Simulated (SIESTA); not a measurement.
## WS₂: 7 runs along one coordinate

System: WS₂ (P6₃/mmc, 6 atoms in the cell).
Method: Kohn-Sham DFT of a periodic cell, PBE, SG15 1.2, converted to PSML, no spin polarisation (SIESTA 5.4.2).

The 7 runs differ only in the geometry, by an even scaling of the cell at fixed fractional positions. The structure derives from an entry of the Crystallography Open Database.

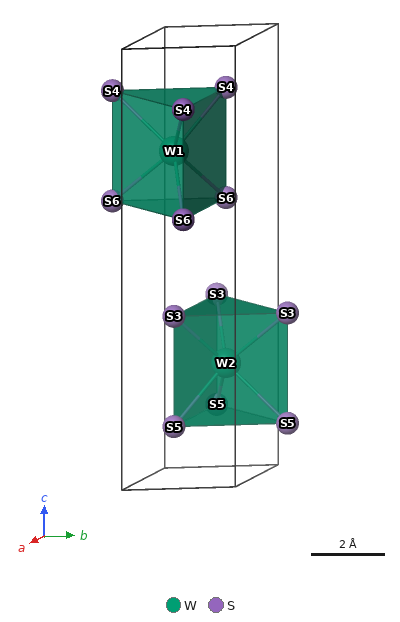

Figure 1. The structure of run 4 (polyhedral view of the cell of the calculation, seen slightly off an axis; polyhedra are completed across the faces of the cell; atoms are numbered from 1 in the order of the input).

### Input of run 4
```
SystemName                      Tungstenite
SystemLabel                     WS2
NumberOfSpecies                 2
NumberOfAtoms                   6
%block ChemicalSpeciesLabel
  1  74 W
  2  16 S
%endblock ChemicalSpeciesLabel

LatticeConstant                 1.0 Ang
%block LatticeVectors
     3.1800000000     0.0000000000     0.0000000000
    -1.5900000000     2.7539607840     0.0000000000
     0.0000000000     0.0000000000    12.5000000000
%endblock LatticeVectors
AtomicCoordinatesFormat         Fractional
%block AtomicCoordinatesAndAtomicSpecies
     0.6666666667     0.3333333333     0.7500000000  1  W
     0.3333333333     0.6666666667     0.2500000000  1  W
     0.6666666667     0.3333333333     0.3750000000  2  S
     0.3333333333     0.6666666667     0.8750000000  2  S
     0.6666666667     0.3333333333     0.1250000000  2  S
     0.3333333333     0.6666666667     0.6250000000  2  S
%endblock AtomicCoordinatesAndAtomicSpecies

%block kgrid.MonkhorstPack
    7   0   0  0.0
    0   7   0  0.0
    0   0   2  0.0
%endblock kgrid.MonkhorstPack
XC.Functional                   GGA
XC.Authors                      PBE
PAO.BasisSize                   DZP
PAO.EnergyShift                 0.002 Ry
Mesh.Cutoff                     800 Ry
OccupationFunction              FD
ElectronicTemperature           0.05 eV
MaxSCFIterations                120
SCF.MustConverge                false
SCF.Mixer.Method                Pulay
SCF.Mixer.Weight                0.25
SCF.Mixer.History               8
SCF.DM.Tolerance                5.0e-05
SCF.H.Tolerance                 1.0e-03 eV
WriteForces                     true
Charge.Mulliken                 end
```

Command:
```bash
siesta < WS2.fdf > WS2.out 2>&1
```

Run 3 differs from it as follows:
```diff
-     3.1800000000     0.0000000000     0.0000000000
-    -1.5900000000     2.7539607840     0.0000000000
-     0.0000000000     0.0000000000    12.5000000000
+     3.1586570750     0.0000000000     0.0000000000
+    -1.5793285375     2.7354772688     0.0000000000
+     0.0000000000     0.0000000000    12.4161048547
```

### Results, with one run withheld

```csv
run,volume per atom (Å³),"free energy per atom, from the lowest run given (meV)",pressure (GPa),gap on the mesh (eV)
1,17.150,1.89,2.81,1.29
2,17.515,0.00,−1.09,1.29
3,17.880,?,?,?
4,18.245,20.81,−7.80,1.28
5,18.610,41.99,−10.73,1.28
6,18.975,69.15,−13.05,1.27
7,19.340,101.21,−15.04,1.26
```

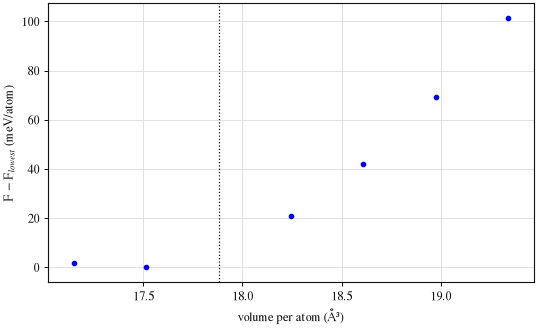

Figure 2. Free energy per atom of the runs given; the dotted line marks run 3.

Fit the runs given and predict run 3.

A cubic polynomial in V^(−2/3) (the Birch–Murnaghan form), fitted to the 6 runs given, misses them by at most 0.13 meV per atom. With x = V^(−2/3) − 0.14411 Å⁻², it reads F = 22.625 − 9634.5 x + 9.8808e+05 x² + 3.6702e+06 x³ (meV per atom). At run 3 it gives 6.58 meV per atom, and the run itself gives 6.59. The slope of the fit gives a pressure −dF/dV of −4.68 GPa there, and the run prints −4.61 GPa. The two needn't agree exactly: the fit is approximate, and the printed stress carries an error of its own. The fit has its minimum at 17.411 Å³ per atom, where V d²F/dV² gives 189 GPa. Cell shape and fractional positions are held, so this is the stiffness under even scaling; the relaxed bulk modulus wasn't computed and can be far lower in a crystal of layers, chains or molecules like this one.

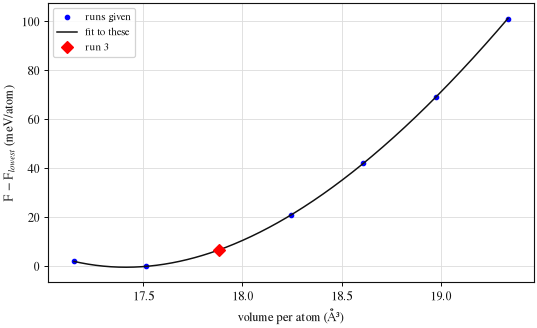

Figure 3. The fit and the withheld run.

### Some lines of the output (run 3)
```
[...]
outcell: Cell volume (Ang**3)        :    107.2805
stepf: Fermi-Dirac step function
siesta: Etot    =    -15893.070009
siesta: FreeEng =    -15893.070010
        iscf     Eharris(eV)        E_KS(eV)     FreeEng(eV)     dDmax    Ef(eV) dHmax(eV)
siesta: E_KS(eV) =           -15900.3376
siesta: E_KS - E_eggbox =    -15900.3376
siesta: Etot    =    -15900.337565
siesta: FreeEng =    -15900.337565
siesta:         Fermi =      -4.184538
siesta: Cell volume =        107.280542 Ang**3
    Orbital volume contribution        =           4.696154 eV
```

Notes: Points of doubt noted for this run: mulliken charges of long orbitals. Spin–orbit coupling is left out, which matters for W. With a small basis of atomic orbitals these values can differ much from converged plane-wave results.

Timing: 7 timed runs behind this (PBE single point; inputs of 6 atoms) took 80 to 87 s of wall time each (median 84 s), on one thread of Arm Neoverse V2. The hosts were shared with other jobs.
